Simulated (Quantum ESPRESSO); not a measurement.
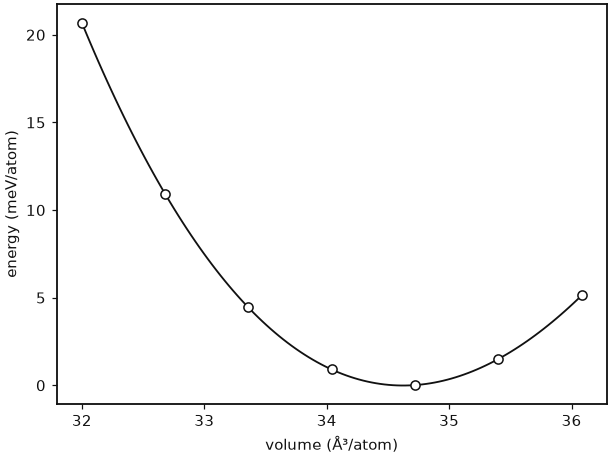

The picture above shows the energy against volume for MgI₂, space group P-3m1 (No. 164).

Starting cell:
```xyz
3
Lattice="4.1400 0.0000 0.0000 -2.0700 3.5853 0.0000 0.0000 0.0000 6.8800" Properties=species:S:1:pos:R:3 pbc="T T T"
I     2.0700    1.1951    5.1600
I     0.0000    2.3902    1.7200
Mg    0.0000    0.0000    0.0000
```

Method: plane-wave DFT, no spin polarisation; energies at scaled volumes of the given cell, shape and fractions fixed, counted from the fit's minimum, third-order Birch-Murnaghan fit (Quantum ESPRESSO 7.5). Level: PBE.

k mesh 8×8×4; occupations Fermi–Dirac; smearing width 0.05 eV; potentials SSSP 1.3 efficiency PBE; wave cutoff 748.3 eV; density cutoff 5987 eV.

This calculation gives: equilibrium volume 34.62 Å³/atom and bulk modulus 28.9 GPa.

Now Mg is replaced by Cd on all its sites, which gives CdI₂ in the same structure. The second calculation uses wave cutoff 816.342 eV and k mesh 7×7×4. What happens?

The equilibrium volume rises from 34.62 to 37.72 Å³/atom (+9.0 %) and the bulk modulus hardly changes (28.9 and 29.1 GPa).

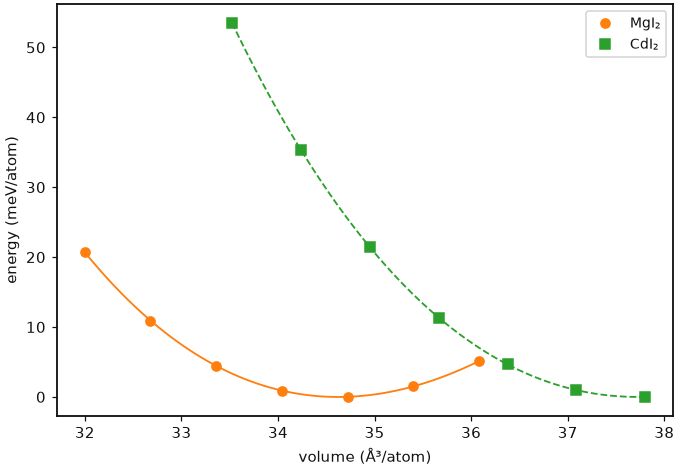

The two results together.

For MgI₂, limits of the calculation: the atomic fractions, and in a volume scan the shape, are frozen while scaling, which makes layered, chain and framework solids too stiff.

For CdI₂, limits of the calculation: the fit and the printed pressures may not fully agree, or the minimum may lie near the end of the range; the atomic fractions, and in a volume scan the shape, are frozen while scaling, which makes layered, chain and framework solids too stiff.

V0 and the bulk modulus come from third-order Birch–Murnaghan fits.

Run times: of two timed runs behind this (PBE equation of state; inputs of 3 atoms), the shorter took 4.6 min of wall time and the longer 6.9 min, on one thread of Arm Neoverse V1 or Arm Neoverse V2. Launch command: `OMP_NUM_THREADS=1 pw.x -in pw.in > pw.out`. The hosts were shared, so the times are rough.
